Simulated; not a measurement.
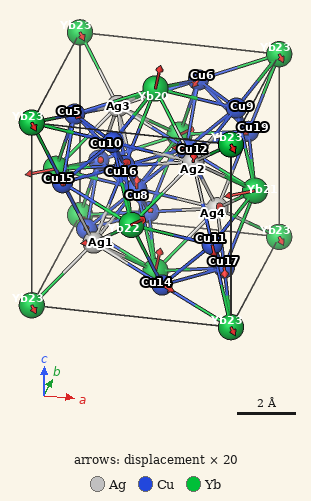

A relaxation of a defect cell of composition Yb4Cu15Ag4. The starting structure is drawn; red arrows show the displacements, magnified 20 times.

A ball-and-stick model of the cell of the calculation, seen from a free direction.

Level of theory: DFT PBE, scalar-relativistic, plane waves, PAW. Set-up: plane-wave cutoff 420 eV; k-point mesh 3 × 3 × 3; occupations gaussian; smearing width 0.05 eV; no spin polarisation; atoms relaxed in a fixed cell; force threshold 0.03 eV/Å; at most 40 steps.

**Atoms of which element are displaced furthest, and by how much?**

Ytterbium: up to 0.057 Å, against 0.028 Å for copper.

**Describe the change and its energy.**

The largest moves, 0.057 Å, are those of Yb atoms. Largest moves by element: Yb 0.057 Å, Cu 0.028 Å, Ag 0.025 Å. The cell doesn't change. Among the contacts that change: Ag–Cu 2.969 → 3.016 Å, Ag–Yb 3.102 → 3.147 Å, Cu–Yb 2.972 → 3.013 Å, Cu–Cu 2.518 → 2.478 Å. After 3 geometry steps the energy has fallen by 27.0 meV per cell of the calculation. Largest force component: 0.17 eV/Å at the start, 0.0036 eV/Å at the end.

Limits of the set-up: the periodic images lie only 7.2 Å apart, so the values are limited by the cell's size; 4f states are treated without a Hubbard U.

Timing: the PBE relaxation behind this (23 atoms in its input) took 77 s of wall time on 8 threads of Arm Neoverse V2, with a peak memory of 3 GiB. The command was `dft run input.yaml --threads 8 --pin off --max-ram 14336MiB --backend cpu --events-out ev --progress --plain --runs-dir out`. The host was shared with other jobs. The program was a development build.
